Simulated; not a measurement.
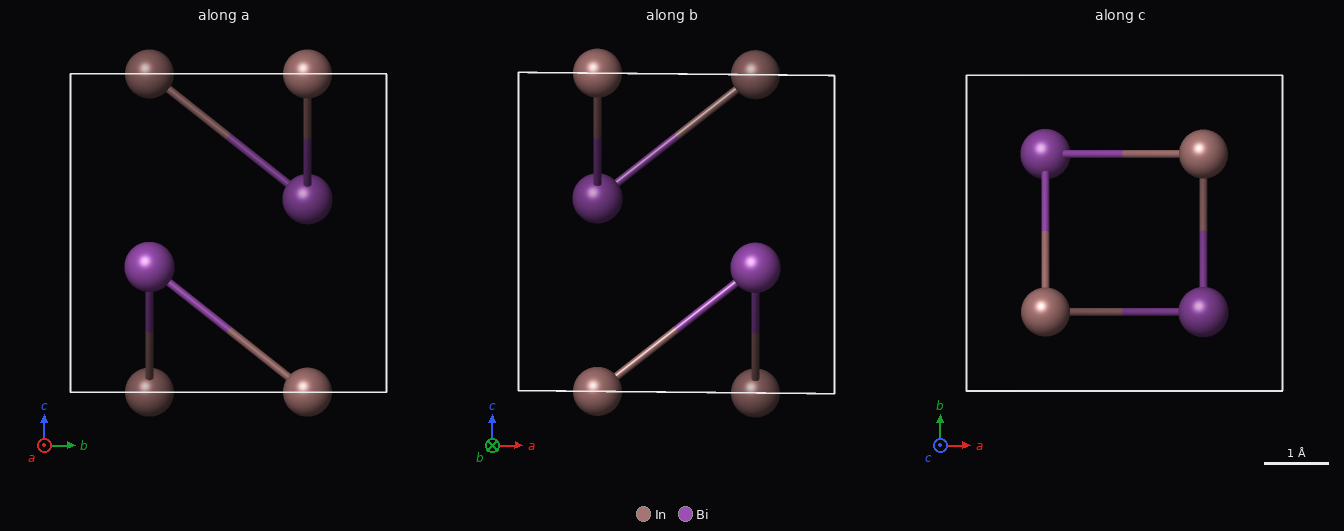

Structure drawing (ball-and-stick), viewed along the a axis, along the b axis and along the c axis. One conventional unit cell is framed, with atoms on its boundary repeated.

The box has a = 4.983 Å, b = 4.983 Å, c = 5.018 Å, α = 90.00°, β = 90.57°, γ = 90.00°.

**Find the formula by counting the atoms in the cell.**

InBi. The cell holds 2 In, 2 Bi, counting shared atoms by their share.

**What space-group symmetry does the structure have?**

P2_1/m (No. 11), with In on 2e and Bi on 2e.

**Describe the connectivity.**

The contacts within bonding distance build InBi layers parallel to (001).

Its origin is a structure as deposited in the Crystallography Open Database. The cell was then strained or its atoms displaced on purpose. The program was used for an electronic-structure calculation on it.

The PBE single point behind this (4 atoms in its input) took 5.1 s of wall time on 4 threads of Intel Xeon 6975P-C (Granite Rapids), with a peak memory of 0.8 GiB. The host was shared, and the program was a development build.
